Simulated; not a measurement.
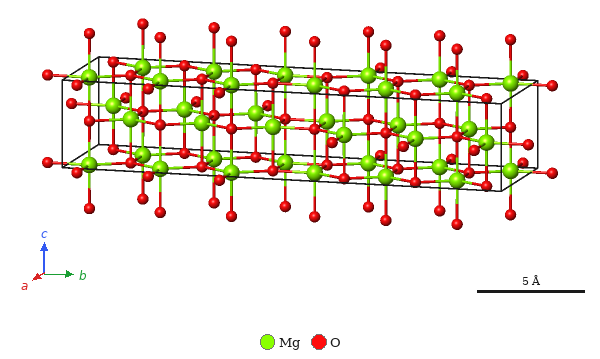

*The input geometry (ball-and-stick view of the cell 2 times as large as that of the calculation, set on its symmetry axes, seen slightly off an axis; bonded neighbours outside the cell are drawn too).*

Near neighbours in the crystal (not all of them lie inside the picture): Mg has 5 O at 1.99 to 2.08 Å; O has 5 Mg at 1.99 to 2.08 Å.

**Field-gradient calculation, with input and output: MgO (part 1 of 2)**

The run: field-gradient calculation of MgO (Ibam, 24 atoms in the cell). Method and program: DFT, PBE, plane waves, PAW, no spin polarisation.

The structure derives from a Materials Project entry. Figures and captions count atoms from 1; the log counts them from 0 in places.

Output:
```
basis.fft_grid_basis auto: the FFT boxes are laid along the combinations [[1, 1, 0], [0, 1, 0], [0, 1, 1]] of the cell's own vectors, 4.164, 11.304 and 6.084 Å long. The dense box has 50×135×72 points. Along the cell's own vectors, as sized, it would have 135×135×135, 5.06 times as many. Of the 8 symmetry operations that the crystal satisfies within crystal.symmetry.tolerance (time reversal apart; of a slab, those that keep its plane) the dense box along the cell's own vectors carries 8, and the one as laid loses 6 of those. basis.fft_grid_basis: typed keeps the cell's own vectors: state it where this run's energies or levels are differenced outside the engine with another run's, or held beside a run that keeps those vectors. Those combinations have planes normal to reciprocal vector 3, as the cell's own vectors have. Each planar average written beside output.write_density, output.write_potential has a row for each plane of the box: 72. The volumetric files lie along those combinations, not along the cell's own vectors: a cube or XSF file states them, and fields.json those of NumPy files.
Engine: dft, x86_64-unknown-linux-gnu
Pseudopotentials: kind: paw
Pseudopotential: Mg, paw, valence charge 10, recommended cutoff 420 eV (normal), Mg.paw
Pseudopotential: O, paw, valence charge 6, recommended cutoff 420 eV (normal), O.paw
Functional definition: PBE
  parameter kappa = 0.804
  parameter beta = 0.06672455060314922
  exchange = pbe_x(kappa = kappa, mu = beta*pi^2/3)
  correlation = pbe_c(beta = beta)
Crystal: 24 atoms, lattice volume = 270.710 Å³
Basis set: ecut = 420 eV, 5303 PW (Γ), FFT grids on a1+a2, a2, a2+a3, exchange–correlation on 100×270×144 points (8 copies of the dense FFT grid, shifted against one another)
Bands: 120, of which v1, the nominal top of the filled ones, is band 96 counted from 1 (95 counted from 0)
Symmetry: 1 space group operations
k-points: 112 of 216 (time reversal used)
Non-local potential: Mg, projectors of the file, l = 0: 3, l = 1: 2, l = 2: 1
Non-local potential: O, projectors of the file, l = 0: 2, l = 1: 2, l = 2: 1
PAW form: soft (Blöchl's): semilocal exchange-correlation on the pseudo side does not see the compensation charge
PAW one-centre angular grid: Mg, 110 points (default); XC on 64 Gauss nodes
PAW one-centre angular grid: O, 110 points (default); XC on 64 Gauss nodes
Initial density: superposition of atomic densities (neutral atoms: chi_scale 0, normalization atom), corrected by the library's trained network
Initial wavefunctions: pseudopotential atomic-orbital guess
Functional: x = pbe(κ = 0.804, μ = 0.2195149727645171), c = pbe(β = 0.06672455060314922)
SCF iter   1: F=—  HF=-29928.080869 eV  |F-HF|=—  |Δ(HF+E_count)|=         —  Δρ=1.46e-3  dr2=5.49e-3  ethr=1.77e-3  ⟨swp⟩=6.1  Hψ=57086  notcnv=0  defer=678
preconditioner: auto → Resta (q_TF=auto, 2.576 Å⁻¹)  ε∞=3.2  [insulator: Δε(μ)=3.272 eV  Ē_g=14.862 eV  σ=0.020 eV  W_gap=1.00  n_scr=86 (ndim 8)  ℏωp=22.1 eV  f_vac=0.091  D(μ)=0.00/eV (n_scr^D=0)  ε∞_Penn≈3.2]
SCF iter   2: F=—  HF=-29928.080808 eV  |F-HF|=—  |Δ(HF+E_count)|=   6.13e-5  Δρ=7.81e-4  dr2=1.80e-3  ethr=2.86e-6  ⟨swp⟩=2.0  Hψ=21009  notcnv=0  defer=2081
SCF iter   3: F=—  HF=-29928.081598 eV  |F-HF|=—  |Δ(HF+E_count)|=   7.90e-4  Δρ=4.33e-4  dr2=4.91e-4  ethr=9.37e-7  ⟨swp⟩=2.0  Hψ=17240  notcnv=0  defer=2081
SCF iter   4: F=—  HF=-29928.081623 eV  |F-HF|=—  |Δ(HF+E_count)|=   2.57e-5  Δρ=1.12e-4  dr2=4.67e-5  ethr=2.56e-7  ⟨swp⟩=2.0  Hψ=16732  notcnv=0  defer=2081
SCF iter   5: F=—  HF=-29928.081644 eV  |F-HF|=—  |Δ(HF+E_count)|=   2.06e-5  Δρ=4.04e-5  dr2=5.76e-6  ethr=2.43e-8  ⟨swp⟩=2.0  Hψ=16227  notcnv=0  defer=2081
SCF iter   6: F=—  HF=-29928.081650 eV  |F-HF|=—  |Δ(HF+E_count)|=   5.99e-6  Δρ=2.76e-5  dr2=1.62e-6  ethr=3.00e-9  ⟨swp⟩=2.0  Hψ=16729  notcnv=0  defer=2081
SCF iter   7: F=—  HF=-29928.081650 eV  |F-HF|=—  |Δ(HF+E_count)|=   1.92e-7  Δρ=8.17e-6  dr2=1.79e-7  ethr=8.41e-10  ⟨swp⟩=2.0  Hψ=16712  notcnv=0  defer=2081
SCF iter   8: F=-29928.081650 eV  HF=-29928.081650 eV  |F-HF|=1.29e-9  |Δ(HF+E_count)|=   1.94e-7  Δρ=2.36e-6  dr2=1.46e-8  ethr=5.21e-11  ⟨swp⟩=18.2  Hψ=105631  notcnv=0
SCF 1 converged in 8 iterations: F = -29928.081650 eV  dr2 = 1.46e-8
  greatest PAW one-centre occupation: 1.000 electrons in one spin orbital (limit 2), on the Mg atom at site 8 (counted from 0), in its partial waves of l = 0
SCF converged after 8 iterations
Free energy (F): -29928.081650 eV
Harris-Foulkes:  -29928.081650 eV  (|F-HF|=1.29e-9)
Internal energy: -29928.081650 eV  (E = F + TS)
E sigma→0 (E₀):  -29928.081650 eV
Fermi energy:    7.563887 eV
--- Per-component energies (eV) ---
  E_band       = -3927.555608
  E_kinetic    = 3063.113582
  E_local      = -22881.040882  (includes V_loc(G=0)·N_el)
  E_nonlocal   = 1715.300555
  E_hartree    = 8268.143631
  E_xc         = -1259.421346
  E_vxc        = -1613.275107  (∫ρ·V_xc dr)
  E_paw        = -5399.742823  (= ΣΔE_a)
  E_vpaw       = -747.937695  (= ΣTr[D̂ρ^β])
  E_aug_tail   = 0.000028  (compensation charges beyond the density's cutoff)
  E_ewald      = -13434.434395
  E_smearing   = -0.000000  (= −TS)
  E_closure    = -0.000000  (closes the sum)
  Σ components = -29928.081650   (vs F -29928.081650, Δ=0.00e0)
--- Forces (eV/Å), atoms counted from 1 ---
  atom   1  Mg    -0.03514983    -0.03423764    -0.00000004
  atom   2  Mg     0.03515070     0.03423808     0.00000005
  atom   3  Mg    -0.03515076     0.03423759     0.00000008
  atom   4  Mg     0.03514982    -0.03423845    -0.00000005
  atom   5  Mg    -0.00120339     0.01039408     0.00000003
  atom   6  Mg     0.00120439    -0.01039467     0.00000003
  atom   7  Mg    -0.00120394    -0.01039423    -0.00000001
  atom   8  Mg     0.00120360     0.01039455    -0.00000000
  atom   9  Mg     0.00197204     0.01380983    -0.00000010
  atom  10  Mg    -0.00197128    -0.01380890     0.00000009
  atom  11  Mg     0.00197107    -0.01380971     0.00000004
  atom  12  Mg    -0.00197242     0.01380960    -0.00000005
  atom  13  O     -0.00556121     0.00564093     0.00000007
  atom  14  O      0.00556141    -0.00564062    -0.00000007
  atom  15  O     -0.00556141    -0.00564085    -0.00000005
  atom  16  O      0.00556111     0.00564077     0.00000005
  atom  17  O     -0.08567276    -0.01261458     0.00000005
  atom  18  O      0.08567325     0.01261471    -0.00000007
  atom  19  O     -0.08567318     0.01261451    -0.00000009
  atom  20  O      0.08567265    -0.01261489     0.00000008
  atom  21  O      0.00204148    -0.00757716     0.00000000
  atom  22  O     -0.00204120     0.00757701    -0.00000002
  atom  23  O      0.00204133     0.00757711    -0.00000002
  atom  24  O     -0.00204142    -0.00757699     0.00000002
  max |Σ_I F_I| component: 6.22e-8 eV/Å
--- Stress (GPa, compression-positive) ---
        4.085942       0.000000       0.000000
        0.000000       4.409504       0.000000
        0.000000      -0.000000       5.061049
  P = ⅓ Tr σ = 4.5188 GPa (45.188 kbar)
--- PAW observables at the nuclei: V_zz in 10²¹ V/m², potentials from the cell's mean, atoms counted from 1 ---
  atom   1  Mg V_zz =    +2.276642   η = 0.4875   by run symmetry: not_imposed   C_q = +10.9768 MHz
            electrostatic potential = -1102.559380 V   contact ρ = none
  atom   2  Mg V_zz =    +2.276643   η = 0.4875   by run symmetry: not_imposed   C_q = +10.9768 MHz
            electrostatic potential = -1102.559375 V   contact ρ = none
  atom   3  Mg V_zz =    +2.276642   η = 0.4875   by run symmetry: not_imposed   C_q = +10.9768 MHz
            electrostatic potential = -1102.559380 V   contact ρ = none
  atom   4  Mg V_zz =    +2.276642   η = 0.4875   by run symmetry: not_imposed   C_q = +10.9768 MHz
            electrostatic potential = -1102.559376 V   contact ρ = none
  atom   5  Mg V_zz =    -0.292108   η = 0.5251   by run symmetry: not_imposed   C_q = -1.4084 MHz
            electrostatic potential = -1102.724770 V   contact ρ = none
  atom   6  Mg V_zz =    -0.292108   η = 0.5251   by run symmetry: not_imposed   C_q = -1.4084 MHz
            electrostatic potential = -1102.724769 V   contact ρ = none
  atom   7  Mg V_zz =    -0.292109   η = 0.5251   by run symmetry: not_imposed   C_q = -1.4084 MHz
            electrostatic potential = -1102.724770 V   contact ρ = none
  atom   8  Mg V_zz =    -0.292108   η = 0.5251   by run symmetry: not_imposed   C_q = -1.4084 MHz
            electrostatic potential = -1102.724771 V   contact ρ = none
  atom   9  Mg V_zz =    +0.174690   η = 0.7073   by run symmetry: not_imposed   C_q = +0.8423 MHz
            electrostatic potential = -1102.807268 V   contact ρ = none
  atom  10  Mg V_zz =    +0.174689   η = 0.7073   by run symmetry: not_imposed   C_q = +0.8423 MHz
            electrostatic potential = -1102.807271 V   contact ρ = none
  atom  11  Mg V_zz =    +0.174689   η = 0.7073   by run symmetry: not_imposed   C_q = +0.8423 MHz
            electrostatic potential = -1102.807270 V   contact ρ = none
  atom  12  Mg V_zz =    +0.174689   η = 0.7073   by run symmetry: not_imposed   C_q = +0.8423 MHz
            electrostatic potential = -1102.807270 V   contact ρ = none
  atom  13  O  V_zz =    -0.845208   η = 0.2694   by run symmetry: not_imposed   C_q = +0.5228 MHz
            electrostatic potential = -622.077231 V   contact ρ = none
  atom  14  O  V_zz =    -0.845207   η = 0.2694   by run symmetry: not_imposed   C_q = +0.5228 MHz
            electrostatic potential = -622.077252 V   contact ρ = none
  atom  15  O  V_zz =    -0.845208   η = 0.2694   by run symmetry: not_imposed   C_q = +0.5228 MHz
            electrostatic potential = -622.077242 V   contact ρ = none
  atom  16  O  V_zz =    -0.845208   η = 0.2694   by run symmetry: not_imposed   C_q = +0.5228 MHz
            electrostatic potential = -622.077239 V   contact ρ = none
  atom  17  O  V_zz =    +1.025095   η = 0.6535   by run symmetry: not_imposed   C_q = -0.6340 MHz
            electrostatic potential = -622.131912 V   contact ρ = none
  atom  18  O  V_zz =    +1.025097   η = 0.6535   by run symmetry: not_imposed   C_q = -0.6340 MHz
            electrostatic potential = -622.131883 V   contact ρ = none
  atom  19  O  V_zz =    +1.025096   η = 0.6535   by run symmetry: not_imposed   C_q = -0.6340 MHz
            electrostatic potential = -622.131900 V   contact ρ = none
  atom  20  O  V_zz =    +1.025095   η = 0.6535   by run symmetry: not_imposed   C_q = -0.6340 MHz
            electrostatic potential = -622.131909 V   contact ρ = none
  atom  21  O  V_zz =    -0.683142   η = 0.1987   by run symmetry: not_imposed   C_q = +0.4225 MHz
            electrostatic potential = -622.085278 V   contact ρ = none
  atom  22  O  V_zz =    -0.683142   η = 0.1987   by run symmetry: not_imposed   C_q = +0.4225 MHz
            electrostatic potential = -622.085276 V   contact ρ = none
  atom  23  O  V_zz =    -0.683142   η = 0.1987   by run symmetry: not_imposed   C_q = +0.4225 MHz
            electrostatic potential = -622.085269 V   contact ρ = none
  atom  24  O  V_zz =    -0.683141   η = 0.1987   by run symmetry: not_imposed   C_q = +0.4225 MHz
            electrostatic potential = -622.085282 V   contact ρ = none
--- Band table (eV; the first three rows and the last of 112) ---
  k-point 0: bands = ["-66.4647", "-66.4584", "-66.4583", "-66.4567", "-66.3181", "-66.3135", "-66.3135", "-66.3096", "-66.2446", "-66.2446", "-66.2403", "-66.2403", "-33.2846", "-33.2770", "-33.2674", "-33.2573", "-33.2289", "-33.2232", "-33.2021", "-33.2019", "-33.1956", "-33.1864", "-33.1809", "-33.1766", "-33.0997", "-33.0985", "-33.0939", "-33.0928", "-33.0885", "-33.0825", "-33.0794", "-33.0740", "-33.0685", "-33.0676", "-33.0602", "-33.0434", "-33.0239", "-33.0234", "-33.0109", "-33.0091", "-33.0089", "-33.0082", "-33.0051", "-33.0045", "-32.9988", "-32.9988", "-32.9831", "-32.9824", "-10.9945", "-10.6329", "-10.6073", "-10.2288", "-10.1605", "-10.0509", "-9.9793", "-9.8396", "-9.7785", "-9.7558", "-9.6123", "-9.6036", "2.3418", "2.3572", "2.4546", "2.4786", "2.5000", "2.7793", "3.3022", "3.3972", "3.5054", "3.5464", "3.5488", "3.5956", "3.6472", "3.6884", "3.8347", "3.8746", "3.9601", "4.0795", "4.1004", "4.1805", "4.2256", "4.2853", "4.2915", "4.4917", "4.5007", "4.6993", "5.0234", "5.1694", "5.1774", "5.2067", "5.2597", "5.3192", "5.3207", "5.3629", "5.3980", "5.9170", "9.1963", "11.2872", "11.6718", "13.0155", "13.0815", "13.7397", "14.8852", "15.1012", "15.3770", "15.3935", "15.3953", "15.4042", "15.8460", "15.9847", "16.3941", "16.4407", "16.6147", "16.9592", "17.0711", "17.4669", "17.5884", "17.6419", "17.9038", "18.0596"]
```

Cost: the run behind this (24 atoms in its input) took 5.8 min on one thread of Intel Xeon Platinum 8488C (Sapphire Rapids), with a peak memory of 2.5 GiB. The command was `dft run input.yaml --threads 1 --pin off --max-ram 3072MiB --backend cpu --events-out ev --progress --plain --runs-dir out`. The host was shared, and the program was a development build.
